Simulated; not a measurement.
The calculation's input:

```
crystal:
  lattice:
    - [2.8795009639, 0.0, 0.0]
    - [0.039072758, 2.8792794796, 0.0]
    - [0.0174953863, 0.0172449008, 5.1763391994]
  atoms:
    - { symbol: Cu, position: [0.0, 0.5, 0.0] }
    - { symbol: Cu, position: [0.5, 0.0, 0.5] }
    - { symbol: O, position: [0.99842397, 0.00167178, 0.7498871] }
    - { symbol: O, position: [0.00157603, 0.99832822, 0.2501129] }
hamiltonian:
  xc: pbe
  pseudopotentials: { kind: paw }
kpoints:
  mp_grid: { grid: [9, 9, 5] }
scf:
  occupations: { method: fermi_dirac, width: 0.05 }
output:
  forces: true
  stress: true
  eigenvalues: true
  write_density: true
  write_potential: true
  elf: true
  volumetric_format: npy
relax:
  f_tol: 0.01
  max_steps: 40
  cell: { stress_tol: 0.05 }
```

Run with:

```sh
dft run input.yaml --threads 2 --pin off --max-ram 5632MiB --backend cpu --events-out ev --progress --plain --runs-dir out
```

Below, planes, directions and counts refer to the standardised cell (a = 2.95 Å, b = 2.95 Å, c = 5.15 Å, α = 89.96°, β = 89.96°, γ = 89.85°).

The fields are those of the relaxed geometry.

Space group Cccm (the run itself found P-1); a cell that goes back to a database of computed crystals (as listed there, or changed since), not necessarily the ambient phase.

Theory: Kohn-Sham DFT of a periodic cell, PBE, built-in PAW.

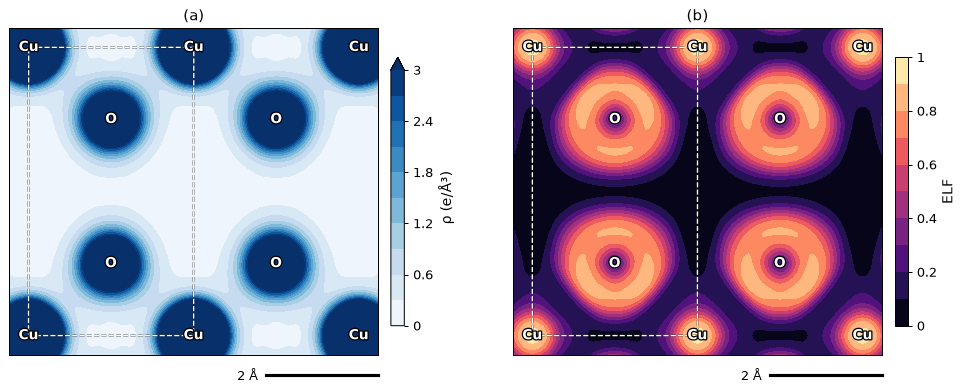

CuO. (a) valence pseudo-density; (b) ELF on the (010) plane of the standardised cell.

Core electrons are frozen (PAW), and the valence fields are smoothed inside the atomic spheres.

What does the map show?

Answer.
- The plane passes through Cu and O nuclei.
- Cu–O (1.96 Å): ρ is about 0.64 e/Å³ halfway; the ELF peaks at about 0.85 in the valence shell of O, 0.6 Å from its nucleus, and is about 0.20 at the midpoint (no shared electron pair shows on this line).
- Between the atoms the lowest density in this plane is 0.03 e/Å³.
- The features right at Cu lie inside the PAW spheres, where the map follows smoothed inner orbitals and isn't to be read closely.

A run of the PBE cell relaxation behind this (4 atoms in its input) took 61 s on 2 threads of Arm Neoverse V1, with a peak memory of 0.49 GiB. The host was shared, so the time is rough. The program was a development build.
